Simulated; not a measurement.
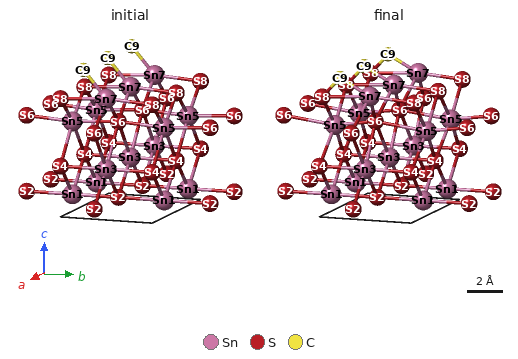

The structure of a slab of composition Sn4CS4 (cut from the Fm-3m phase) before (left) and after (right) a constrained relaxation, at one scale.

Style: ball-and-stick. Shown: the 2 × 1 repeat of the cell, outlined in the plane, without the vacuum, slightly off an axis.

Case: C put at a bridge Sn-S site. The slab is the (1 1 0) face of SnS with C on it. 4 atoms are held fixed.

These are results of DFT PBEsol, scalar-relativistic, plane waves, PAW, not measurements. Set-up: plane-wave cutoff 420 eV; k-point mesh 7 × 5 × 1; occupations gaussian; smearing width 0.05 eV; collinear spin; dipole correction; atoms relaxed in a fixed cell; force threshold 0.03 eV/Å; at most 70 steps.

Summarise the run.

Answer. C9 moves most: 0.51 Å at 18° to the normal (−c side). Largest moves by element: C 0.51 Å, Sn 0.32 Å, S 0.21 Å. The cell doesn't change. Some distances before and after: S8–C9 2.306 → 1.628 Å, Sn5–S6 2.875 → 3.228 Å, Sn5–S6 (another image) 2.875 → 2.559 Å, Sn5–S8 2.656 → 2.870 Å. New near contacts form, among them: S8–C9 (2.31 → 1.63 Å). Among the angles between lasting bonds that change: S8–Sn7–C9 135.2° → 156.7°, S6–Sn7–C9 119.0° → 100.5°, Sn5–S6–Sn7 92.3° → 104.0°. The energy falls by 1.695 eV per cell of the calculation in 10 accepted moves (11 points after the start). Largest force component left free by the constraints: 1.9 eV/Å at the start, 0.011 eV/Å at the end. The line search rejected the trial step at point 10 of the run, counted from 0. The program noted that the starting moments weren't kept. The run may lie on a higher electronic state than the lowest, so the end point isn't shown to be the ground-state structure.

Limits of the set-up: the periodic images lie only 4.1 Å apart, so the values are limited by the cell's size.

The PBEsol relaxation behind this (9 atoms in its input) took 14 min of wall time on 2 threads of Arm Neoverse V2, with a peak memory of 1.7 GiB. Launch command: `dft run input.yaml --threads 2 --pin off --max-ram 5120MiB --backend cpu --events-out ev --progress --plain --runs-dir out`. The host was shared, so the time is rough. The program was a development build.
